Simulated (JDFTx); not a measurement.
# BeS: 7 runs along one coordinate

System: BeS (F-43m, 2 atoms in the cell).
Method: Kohn-Sham DFT of a periodic cell, PBEsol, PseudoDojo-SR-PBEsol-0.4.1-standard, no spin polarisation (JDFTx 1.7.0 (patched build)).

The 7 runs differ only in the geometry, by an even scaling of the cell at fixed fractional positions. The structure derives from an entry of the Crystallography Open Database.

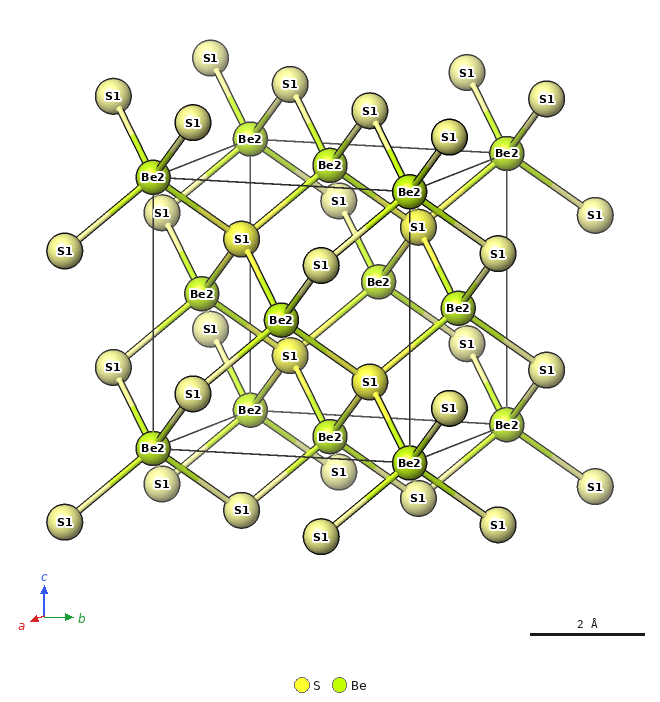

Figure 1. The structure of run 4 (ball-and-stick view of the cell 4 times as large as that of the calculation, set on its symmetry axes, seen slightly off an axis; neighbours outside the cell are drawn fainter; atoms are numbered from 1 in the order of the input). An atom can appear more than once, as a periodic image.

## Input of run 4
```
lattice \
    0.0000000000     4.5825858522     4.5825858522 \
    4.5825858522     0.0000000000     4.5825858522 \
    4.5825858522     4.5825858522     0.0000000000
coords-type Lattice
ion S      0.7500000000     0.7500000000     0.7500000000 1
ion Be     0.0000000000     0.0000000000     0.0000000000 1

ion-species pseudo/S.upf
ion-species pseudo/Be.upf
elec-cutoff 44 352
elec-ex-corr gga-PBEsol
kpoint-folding 9 9 9
elec-smearing Fermi 0.0018374661
elec-n-bands 10
electronic-SCF nIterations 100 energyDiffThreshold 1e-09
electronic-minimize nIterations 30 energyDiffThreshold 1e-7
forces-output-coords Cartesian

dump-name run.$VAR
dump End Ecomponents EigStats BandEigs Kpoints Forces Stress ElecDensity Dtot KEdensity
```

Command:
```bash
jdftx -c 1 -i BeS.in -o BeS.out
```

Lattice vectors (Å) and fractional positions of run 4:
```
   0.000000    2.425000    2.425000
   2.425000    0.000000    2.425000
   2.425000    2.425000    0.000000
S   0.750000  0.750000  0.750000
Be  0.000000  0.000000  0.000000
```

Run 5 differs from it as follows:
```diff
-    0.0000000000     4.5825858522     4.5825858522 \
-    4.5825858522     0.0000000000     4.5825858522 \
-    4.5825858522     4.5825858522     0.0000000000
+    0.0000000000     4.6129349874     4.6129349874 \
+    4.6129349874     0.0000000000     4.6129349874 \
+    4.6129349874     4.6129349874     0.0000000000
```

## Results, with one run withheld

```tsv
run	volume per atom (Å³)	free energy per atom, from the lowest run given (meV)	pressure (GPa)	gap on the mesh (eV)
1	13.405	13.58	5.99	2.89
2	13.690	5.08	3.57	2.94
3	13.975	0.68	1.38	2.98
4	14.261	0.00	−0.61	3.03
5	14.546	?	?	?
6	14.831	8.48	−4.07	3.11
7	15.116	17.06	−5.56	3.14
```

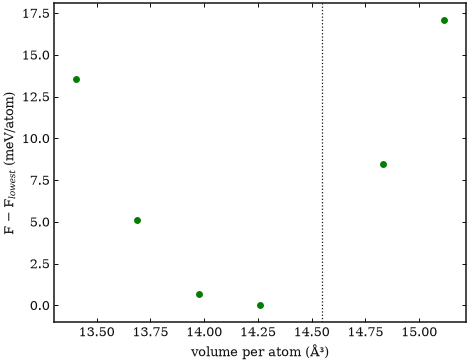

Figure 2. Free energy per atom of the runs given; the dotted line marks run 5.

What should run 5 give?

A cubic polynomial in V^(−2/3) (the Birch–Murnaghan form), fitted to the 6 runs given, misses them by under 0.01 meV per atom. With x = V^(−2/3) − 0.17060 Å⁻², it reads F = −0.16231 − 104.29 x + 3.3197e+05 x² − 2.6027e+05 x³ (meV per atom). At run 5 it gives 2.70 meV per atom, and the run itself gives 2.71. The slope of the fit gives a pressure −dF/dV of −2.41 GPa there, and the run prints −2.42 GPa. The fit has its minimum at 14.172 Å³ per atom, where V d²F/dV² gives 97.2 GPa: the bulk modulus at this level, since symmetry fixes the shape and the positions. The gap on the mesh goes, without turning, from 2.89 eV in run 1 to 3.14 eV in run 7; run 5 has 3.07 eV. These are gaps of this functional on this mesh, which can miss the band edges; they aren't the measured gap.

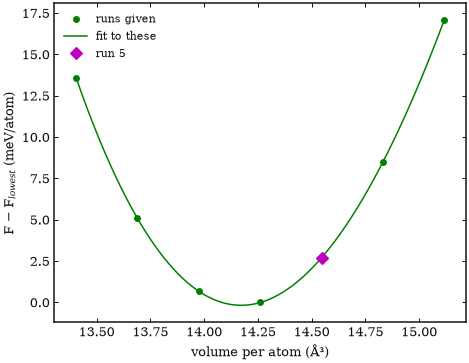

Figure 3. The fit and the withheld run.

## Some lines of the output (run 5)
```
[...]
unit cell volume = 196.319
     Etot =      -24.2191419005602846
        F =      -24.2191419005602846
	HOMO-LUMO gap: +0.112774
	Optical gap  : +0.203698 at state 0 ( [ +0.000000 +0.000000 +0.000000 ] spin 0 )
```

Time and hardware: 7 timed runs behind this (PBEsol equation of state; inputs of 2 atoms) took 42 to 45 s of wall time each (median 44 s), on one thread of Arm Neoverse V2. The hosts were shared with other jobs, which can slow a run.
